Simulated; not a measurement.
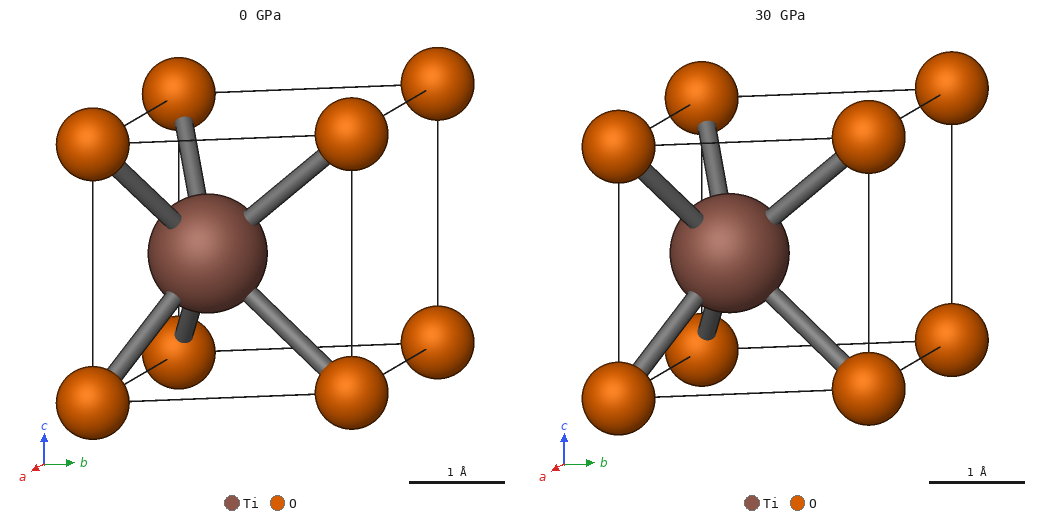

TiO, tungsten carbide (WC) type, space group P-6m2 (No. 187), relaxed (cell and atoms) under a series of hydrostatic pressures; the conventional cell is drawn at the lowest and the highest, to one scale (sticks follow a distance rule). The start was a structure as deposited in the Crystallography Open Database.

Alike in all runs: unnamed code; functional PBEsol; potentials built-in PAW; cutoff 420 eV; k mesh 10 × 10 × 8 on the run's cell of 2 atoms; occupations fermi-dirac, width 0.05 eV; no spin polarisation; no spin-orbit coupling.

```tsv
pressure (GPa)	volume (Å³/atom)	a (Å)	c (Å)
0.0	9.410	2.789	2.793
2.0	9.338	2.782	2.787
5.0	9.235	2.771	2.779
10.0	?	?	?
20.0	8.797	2.722	2.741
30.0	8.556	2.695	2.720
```

> What equation of state do the given rows imply, and what volume does it predict for the missing row?

The fit gives V0 = 9.41 Å³/atom, B0 = 257 GPa and B0′ = 4.3, which puts the volume at 10.0 GPa at 9.08 Å³/atom. The run gave volume 9.077 Å³/atom; a 2.753 Å; c 2.765 Å.

> Which axis yields most up to 30 GPa?

The a axis: a −3.4 %, c −2.6 %, against −9.1 % in volume.

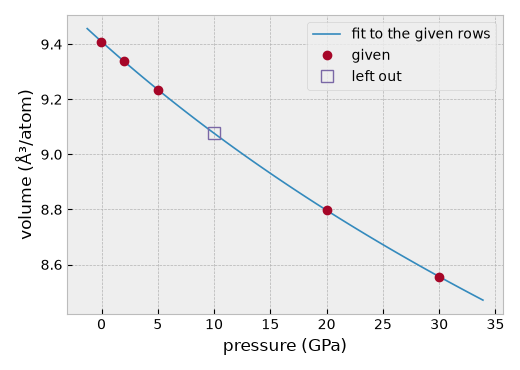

Volume against pressure, with the fit. The structure was kept in its own symmetry, so a change to another phase within this range wouldn't be seen.

Caveat: the plane-wave basis is chosen anew once the cell has moved, so the energies of steps on either side of that aren't comparable; the pressure holds a Pulay correction of +0.7 GPa for the finite cutoff.

Run times: 6 timed runs behind this (PBEsol cell relaxation; inputs of 2 atoms) took 10 to 12 s of wall time each (median 12 s), on 2 threads of Arm Neoverse V2. Launch command: `dft run input.yaml --threads 2 --pin off --max-ram 5632MiB --backend cpu --events-out ev --progress --plain --runs-dir out`. The hosts were shared, so the times are rough. The program was a development build.
